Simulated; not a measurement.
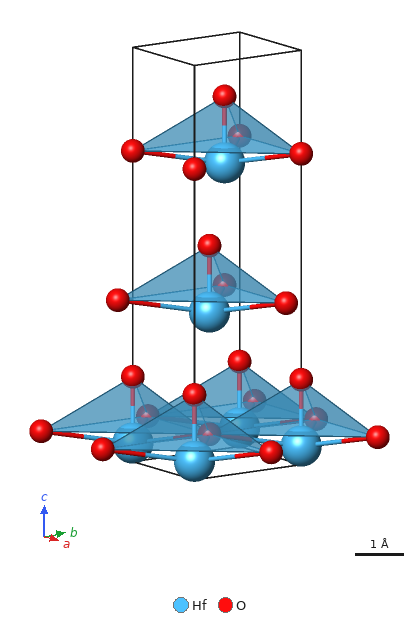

Figure 1. The input geometry (polyhedral view of the cell 3 times as large as that of the calculation, set on its symmetry axes, seen slightly off an axis; polyhedra are completed across the faces of the cell).

Single-point calculation of HfO$_{2}$

The run: single-point calculation of HfO$_{2}$ (R3m, 3 atoms in the cell). Method and program: DFT, revPBE, plane waves, PAW, no spin polarisation.

The structure derives from an entry of the Crystallography Open Database. Figures and captions count atoms from 1; the log counts them from 0 in places.

The program's output
```
Warning: basis.ecutwfc = 450.3484423711014 eV is below the records' recommended 930 eV, and the density's cutoff is lower with it unless basis.ecutrho_ratio is high enough to keep the records' density cutoff: compare with a run at a higher cutoff
Engine: dft, aarch64-unknown-linux-gnu
Pseudopotentials: kind: paw
Pseudopotential: Hf, paw, valence charge 26, recommended cutoff 520 eV (normal), Hf.paw
Pseudopotential: O, paw, valence charge 6, recommended cutoff 930 eV (normal), O.paw
Functional definition: revPBE
  parameter kappa = 1.245
  parameter beta = 0.06672455060314922
  exchange = pbe_x(kappa = kappa, mu = beta*pi^2/3)
  correlation = pbe_c(beta = beta)
Crystal: 3 atoms, lattice volume = 33.456 Å³
Basis set: ecut = 450.3484423711014 eV, 725 PW (Γ), exchange–correlation on 60×60×60 points (8 copies of the dense FFT grid, shifted against one another)
Bands: 23, of which v1, the nominal top of the filled ones, is band 19 counted from 1 (18 counted from 0)
Symmetry: 6 space group operations
Space group: R3m (ITA 160), of the structure as read, at distance tolerance 3.2e-5 Å
k-points: 65 of 512 (time reversal used)
Non-local potential: Hf, projectors of the file, l = 0: 3, l = 1: 3, l = 2: 2, l = 3: 3
Non-local potential: O, projectors of the file, l = 0: 2, l = 1: 2, l = 2: 1
PAW form: soft (Blöchl's): semilocal exchange-correlation on the pseudo side does not see the compensation charge
PAW frozen core: Hf, regenerated for the run's functional, and the local potential with it (the file was generated under x = pbe(κ = 0.804, μ = 0.2195149727645171), c = pbe(β = 0.06672455060314922))
PAW frozen core: O, regenerated for the run's functional, and the local potential with it (the file was generated under x = pbe(κ = 0.804, μ = 0.2195149727645171), c = pbe(β = 0.06672455060314922))
PAW one-centre angular grid: Hf, 590 points (default); XC on 96 Gauss nodes
PAW one-centre angular grid: O, 110 points (default); XC on 64 Gauss nodes
Initial density: superposition of atomic densities (chi_scale 0.1, normalization cell, long waves kept (reshape's long-wave potential 0.00 eV rms))
Initial wavefunctions: pseudopotential atomic-orbital guess
Functional: x = revpbe(κ = 1.245, μ = 0.2195149727645171), c = pbe(β = 0.06672455060314922)
SCF iter   1: F=—  HF=-16880.502625 eV  |F-HF|=—  |Δ(HF+E_count)|=         —  Δρ=1.45e-1  dr2=5.47e0  ethr=3.10e-3  ⟨swp⟩=6.1  Hψ=6257  notcnv=0
SCF iter   2: F=—  HF=-16878.944352 eV  |F-HF|=—  |Δ(HF+E_count)|=    1.56e0  Δρ=7.20e-2  dr2=1.40e0  ethr=3.10e-3  ⟨swp⟩=2.9  Hψ=3545  notcnv=0
SCF iter   3: F=—  HF=-16878.451059 eV  |F-HF|=—  |Δ(HF+E_count)|=   4.93e-1  Δρ=2.44e-2  dr2=2.01e-1  ethr=3.10e-3  ⟨swp⟩=2.1  Hψ=2933  notcnv=0
SCF iter   4: F=—  HF=-16878.366592 eV  |F-HF|=—  |Δ(HF+E_count)|=   8.45e-2  Δρ=7.47e-3  dr2=9.23e-3  ethr=5.29e-4  ⟨swp⟩=2.1  Hψ=3086  notcnv=0
SCF iter   5: F=—  HF=-16878.373813 eV  |F-HF|=—  |Δ(HF+E_count)|=   7.22e-3  Δρ=3.20e-3  dr2=2.49e-3  ethr=2.43e-5  ⟨swp⟩=2.6  Hψ=3316  notcnv=0
SCF iter   6: F=—  HF=-16878.373054 eV  |F-HF|=—  |Δ(HF+E_count)|=   7.59e-4  Δρ=6.50e-4  dr2=7.37e-5  ethr=6.56e-6  ⟨swp⟩=2.0  Hψ=2869  notcnv=0
SCF iter   7: F=—  HF=-16878.373082 eV  |F-HF|=—  |Δ(HF+E_count)|=   2.77e-5  Δρ=1.83e-4  dr2=9.69e-6  ethr=1.94e-7  ⟨swp⟩=2.0  Hψ=2730  notcnv=0
SCF iter   8: F=—  HF=-16878.373086 eV  |F-HF|=—  |Δ(HF+E_count)|=   4.03e-6  Δρ=4.91e-5  dr2=4.28e-7  ethr=2.55e-8  ⟨swp⟩=2.0  Hψ=2705  notcnv=0
SCF iter   9: F=-16878.373086 eV  HF=-16878.373086 eV  |F-HF|=1.21e-8  |Δ(HF+E_count)|=   1.00e-7  Δρ=1.83e-5  dr2=9.28e-8  ethr=2.63e-10  ⟨swp⟩=11.8  Hψ=14856  notcnv=0
SCF 1 converged in 9 iterations: F = -16878.373086 eV  dr2 = 9.28e-8
  greatest PAW one-centre occupation: 0.995 electrons in one spin orbital (limit 2), on the Hf atom at site 0 (counted from 0), in its partial waves of l = 3
SCF converged after 9 iterations
Free energy (F): -16878.373086 eV
Harris-Foulkes:  -16878.373086 eV  (|F-HF|=1.21e-8)
Internal energy: -16878.373086 eV  (E = F + TS)
E sigma→0 (E₀):  -16878.373086 eV
Fermi energy:    16.151116 eV
--- Per-component energies (eV) ---
  E_band       = 6.123808
  E_kinetic    = 964.530446
  E_local      = -10138.075219  (includes V_loc(G=0)·N_el)
  E_nonlocal   = 2591.227579
  E_hartree    = 3464.496956
  E_xc         = -754.160553
  E_vxc        = -508.777699  (∫ρ·V_xc dr)
  E_paw        = -7590.087905  (= ΣΔE_a)
  E_vpaw       = 168.235168  (= ΣTr[D̂ρ^β])
  E_aug_tail   = 0.000064  (compensation charges beyond the density's cutoff)
  E_ewald      = -5416.139042
  E_core_change = -0.165410  (= ΣΔE_core)
  E_smearing   = -0.000000  (= −TS)
  E_closure    = -0.000000  (closes the sum)
  Σ components = -16878.373086   (vs F -16878.373086, Δ=0.00e0)
--- Forces (eV/Å), atoms counted from 1 ---
  atom   1  Hf   -22.70615449    22.70615449    22.70615449
  atom   2  O     23.97665783   -23.97665783   -23.97665783
  atom   3  O     -1.27001171     1.27001171     1.27001171
  max |Σ_I F_I| component: 4.92e-4 eV/Å
--- Stress (GPa, compression-positive) ---
      110.969878     -88.250752     -88.250752
      -88.250752     110.969878      88.250752
      -88.250752      88.250752     110.969878
  P = ⅓ Tr σ = 110.9699 GPa (1109.699 kbar)
--- Band table (eV; the first three rows and the last of 65) ---
  k-point 0: bands = ["-45.7700", "-17.7666", "-14.1700", "-14.1700", "-3.6798", "-1.8381", "4.5184", "4.5184", "4.6683", "4.8939", "4.8939", "4.9836", "5.0599", "8.7512", "8.7512", "10.6418", "11.5979", "11.5979", "14.0818", "19.3707", "21.9564", "21.9564", "24.5634"]
  k-point 1: bands = ["-45.7681", "-17.7823", "-14.2335", "-14.1769", "-3.5139", "-1.8323", "4.5099", "4.5166", "4.6541", "4.8930", "4.8962", "4.9780", "5.0345", "8.7521", "8.7701", "10.7799", "11.5788", "11.6601", "14.0400", "19.7696", "21.7743", "21.9719", "23.9148"]
  k-point 2: bands = ["-45.7634", "-17.8213", "-14.3805", "-14.1936", "-3.1263", "-1.8069", "4.4875", "4.5115", "4.6131", "4.8917", "4.9020", "4.9658", "4.9882", "8.7734", "8.8831", "10.6578", "11.8793", "11.8977", "13.8118", "20.6600", "20.9628", "21.7418", "23.1756"]
  k-point 64: bands = ["-45.7541", "-18.1461", "-14.2336", "-14.2336", "-3.1154", "-0.9045", "4.4064", "4.4933", "4.4933", "4.8944", "4.8944", "4.9847", "5.0030", "10.3352", "10.3352", "10.4151", "10.7058", "10.7058", "13.2529", "18.7065", "21.4613", "21.4613", "23.3021"]
```

File v_z.tsv
```
# z_ang	v_es[eV]	v_tot[eV]
# format = dft-planar-average/11
# xc	revpbe
# density_cutoff_ev	2251.742211855507
# datasets	Hf=:simpson_from_first_knot:soft:shift=94976	O=:simpson_from_first_knot:soft:shift=74774
# lattice	0.000000000	2.557500000	2.557500000
# lattice	2.557500000	0.000000000	2.557500000
# lattice	2.557500000	2.557500000	0.000000000
# sites	3
# site	72	0.230175000	-0.230175000	-0.230175000
# site	8	1.048575000	1.508925000	1.508925000
# site	8	3.836250000	3.836250000	3.836250000
0.000000	-8.757930e0	-2.381077e1
0.120562	-1.064803e1	-2.600887e1
0.241123	-1.139082e1	-2.683101e1
0.361685	-1.112608e1	-2.634879e1
0.482247	-9.977750e0	-2.472266e1
0.602809	-7.862976e0	-2.196806e1
0.723370	-4.737108e0	-1.812190e1
0.843932	-8.447564e-1	-1.345618e1
0.964494	3.314066e0	-8.450120e0
1.085055	7.215246e0	-3.626368e0
1.205617	1.039706e1	4.610441e-1
1.326179	1.271744e1	3.498663e0
1.446740	1.434814e1	5.568657e0
1.567302	1.546576e1	6.953709e0
1.687864	1.616317e1	7.840908e0
1.808426	1.647945e1	8.211952e0
1.928987	1.641355e1	8.066633e0
2.049549	1.592678e1	7.418715e0
2.170111	1.492766e1	6.108310e0
2.290672	1.327054e1	3.964426e0
2.411234	1.094897e1	1.095035e0
2.531796	8.388616e0	-1.998493e0
2.652358	6.278628e0	-4.630078e0
2.772919	5.100718e0	-6.341161e0
2.893481	4.745983e0	-7.267619e0
3.014043	4.502959e0	-8.110312e0
3.134604	3.411799e0	-9.780776e0
3.255166	9.862333e-1	-1.272776e1
3.375728	-2.367468e0	-1.655057e1
3.496289	-5.850677e0	-2.048311e1
```

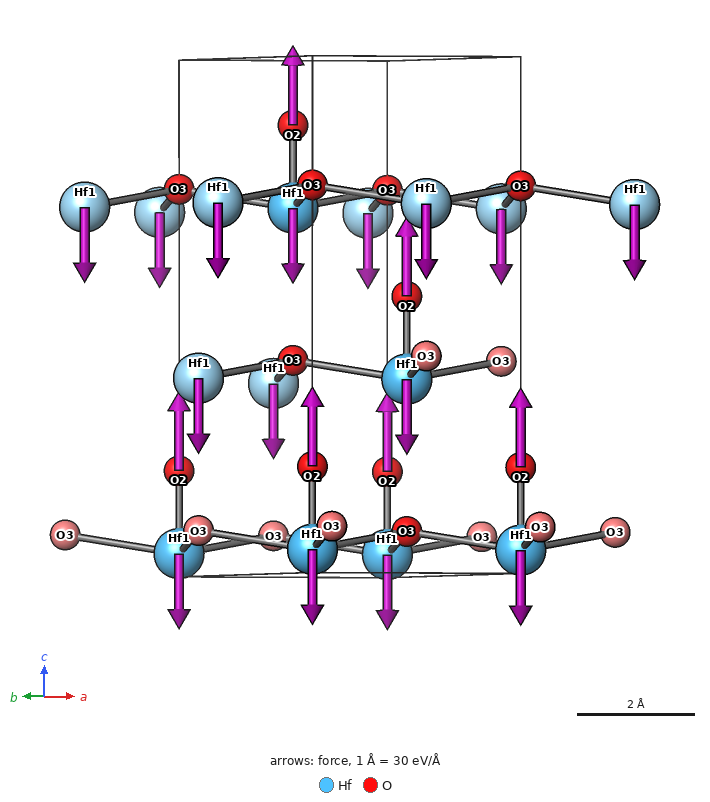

Figure 2. Forces on the atoms as pink arrows (ball-and-stick view of the cell 3 times as large as that of the calculation, set on its symmetry axes, seen at an oblique angle; neighbours outside the cell are drawn fainter; atoms are numbered from 1 in the order of the input); the smallest are left out. The largest act on O2 (41.53 eV/Å); Hf1 (39.33 eV/Å). The geometry is not a stationary point of this energy.

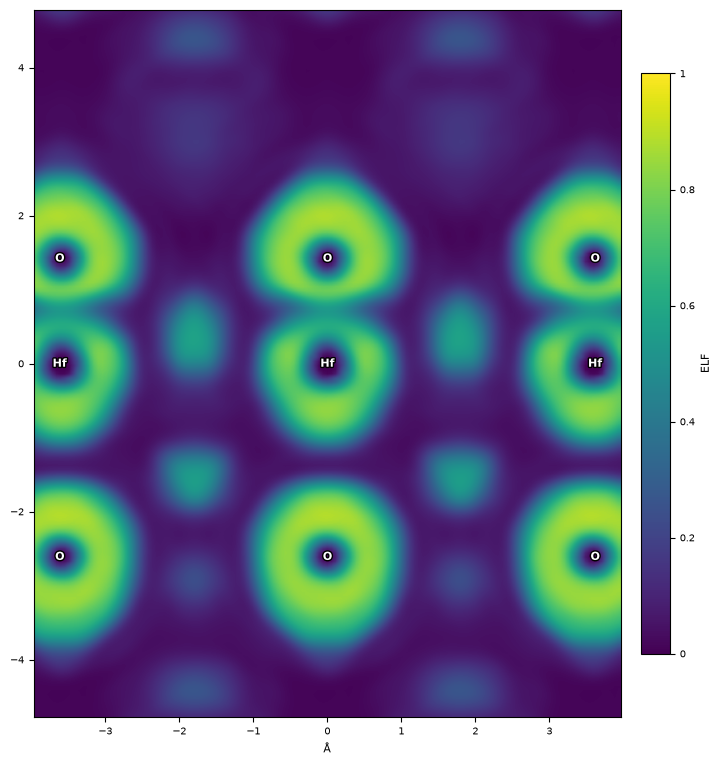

Figure 3. Electron localisation function on the (100) plane of the conventional cell. The plane passes through Hf and O nuclei. Hf–O (1.42 Å): the ELF peaks at about 0.80 in the valence shell of O, 0.4 Å from its nucleus, and drops to about 0.55 between the two atoms. The strong features right at Hf lie inside the PAW spheres (semicore, d or f shells) and say nothing about bonding. The fields are those of the smooth PAW valence density.

The run was set up as follows.

Input file
```yaml
crystal:
  lattice:
    - [0.0, 2.5575, 2.5575]
    - [2.5575, 0.0, 2.5575]
    - [2.5575, 2.5575, 0.0]
  atoms:
    - { symbol: Hf, position: [-0.135, 0.045, 0.045] }
    - { symbol: O, position: [0.385, 0.205, 0.205] }
    - { symbol: O, position: [0.75, 0.75, 0.75] }
kpoints:
  mp_grid: { grid: [8, 8, 8] }
scf:
  occupations: { method: fermi_dirac, width: 0.03 }
  mixing: { preconditioner: local_kerker }
hamiltonian:
  xc: revpbe
  pseudopotentials: { kind: paw, source: dft }
output:
  forces: true
  stress: true
  eigenvalues: true
  write_density: true
  write_potential: true
  elf: true
  volumetric_format: npy
basis:
  ecutwfc: "33.1 Ry"
```

Run as:
```bash
dft run input.yaml --threads 1 --pin off --max-ram 3072MiB --backend cpu --events-out ev --progress --plain --runs-dir out
```

Key numbers

| quantity | value |
| --- | --- |
| outcome | converged |
| space group (tolerance 0.01 Å) | R3m (160) |
| electrons treated | 38 |
| free energy | −16878.3731 eV |
| Fermi energy | 16.151 eV |
| gap on the k-point mesh | 4.16 eV |
| pressure | 110.97 GPa |
| largest force (length of the vector) | 41.529 eV/Å |
| hardware | 1 thread of Arm Neoverse V1, 24 GiB of memory available, shared host |
| wall time | 9.9 s |
| peak memory | 0.34 GiB |

Remarks

Settings noted for this run: scf.mixing.preconditioner = "local_kerker", hamiltonian.xc = "revpbe", basis.ecutwfc = "33.1 Ry". Warnings of the run: the cutoff is below the recommended one. Spin–orbit coupling is left out, which matters for Hf.
